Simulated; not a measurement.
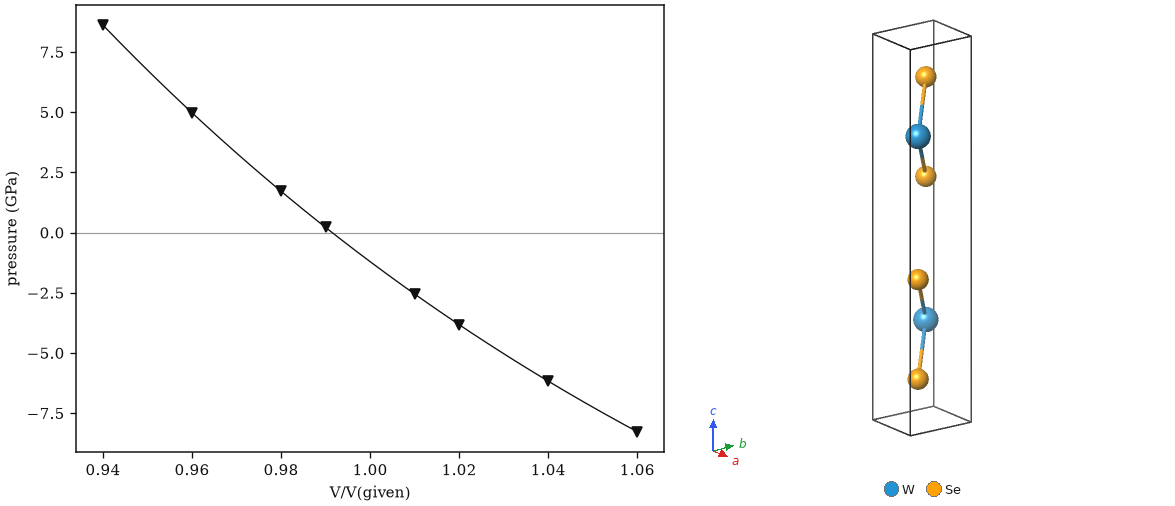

Plotted: pressure against V/V(given) for WSe₂, space group P6_3/mmc (No. 194). The conventional cell is drawn beside the plot.

The given structure:
```cif
data_structure
_symmetry_space_group_name_H-M 'P 1'
_symmetry_Int_Tables_number 1
_cell_length_a 3.2900
_cell_length_b 3.2900
_cell_length_c 12.9700
_cell_angle_alpha 90.000
_cell_angle_beta 90.000
_cell_angle_gamma 120.000
_cell_volume 121.58
loop_
_atom_site_label
_atom_site_type_symbol
_atom_site_fract_x
_atom_site_fract_y
_atom_site_fract_z
_atom_site_occupancy
W1 W 0.33333 0.66667 0.25000 1
W2 W 0.66667 0.33333 0.75000 1
Se1 Se 0.33333 0.66667 0.62100 1
Se2 Se 0.66667 0.33333 0.12100 1
Se3 Se 0.33333 0.66667 0.87900 1
Se4 Se 0.66667 0.33333 0.37900 1
```

Calculation: periodic Kohn-Sham DFT of a crystal at fixed atoms, scaled to the stated factor times the given cell; pressure positive in compression. Level: PBEsol.

```json
{"setting": "method", "value": "all-electron PAW"}
{"setting": "relativity", "value": "scalar"}
{"setting": "k mesh", "value": "11×11×3"}
{"setting": "occupations", "value": "Fermi–Dirac"}
{"setting": "smearing width", "value": "0.08 eV"}
{"setting": "nucleus", "value": "Gaussian"}
```

V(given) is 20.26 Å³/atom.

From this curve and the settings, what does the calculation give for the largest field gradient Vzz at the same points?

The largest field gradient Vzz rises from −17.609 1e21 V/m² at V/V(given) 0.94 to −15.526 1e21 V/m² at 1.06.

| V/V(given) | largest field gradient Vzz (1e21 V/m²) |
| --- | --- |
| 0.94 | −17.609 |
| 0.96 | −17.228 |
| 0.98 | −16.861 |
| 0.99 | −16.684 |
| 1.01 | −16.337 |
| 1.02 | −16.169 |
| 1.04 | −15.841 |
| 1.06 | −15.526 |

Caveats: field gradient without spin-orbit coupling on heavy atoms; no spin-orbit coupling on heavy atoms; the atomic fractions, and in a volume scan the shape, are frozen while scaling, which makes layered, chain and framework solids too stiff.

Timing: 8 timed runs behind this (inputs of 6 atoms) needed 18 to 47 s of wall time each (median 19 s), on 2 threads of Intel Xeon Platinum 8488C (Sapphire Rapids). Launch command: `dft run input.yaml --threads 2 --pin off --max-ram 8192MiB --backend cpu --events-out ev --progress --plain --runs-dir out`. The hosts were shared with other jobs. The program was a development build.
